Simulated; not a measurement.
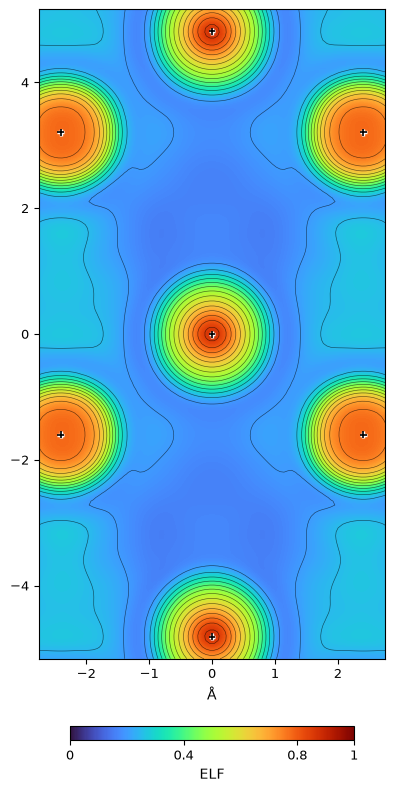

The ELF on a plane through atoms (crosses mark nuclei in the plane).

Method: Kohn-Sham DFT of a periodic cell, PBEsol, built-in PAW.

Candidates:
A. Pb, a = 6.83 Å, b = 6.83 Å, c = 6.83 Å, α = 90.00°, β = 90.00°, γ = 90.00°. Space group Fd-3m; a structure from a database of computed crystals, not necessarily the ambient phase.
B. AgRh, a = 2.78 Å, b = 2.78 Å, c = 4.81 Å, α = 90.00°, β = 90.00°, γ = 120.00°. Space group P-6m2; a structure from a database of computed crystals, not necessarily the ambient phase; computed pressure about −11 GPa in this cell.
C. PbClF, a = 4.07 Å, b = 4.07 Å, c = 7.20 Å, α = 90.00°, β = 90.00°, γ = 90.00°. Space group P4/nmm.

**Which candidate gave the map?**

Candidate B: AgRh on the (110) plane of the conventional cell, which holds Ag and Rh. Ag–Rh (2.89 Å): the ELF is about 0.20 at the midpoint: no localised pair shows between them.

Wall times: PBEsol single point (2 runs, 2 atoms), 2.8 to 5.2 s each; PBEsol cell relaxation (6 atoms), 93 s. They ran on 2 threads of Intel Xeon at 2.5 GHz (Skylake/Cascade Lake). Each time covers all that its run computed. The hosts were shared with other jobs. The program was a development build.
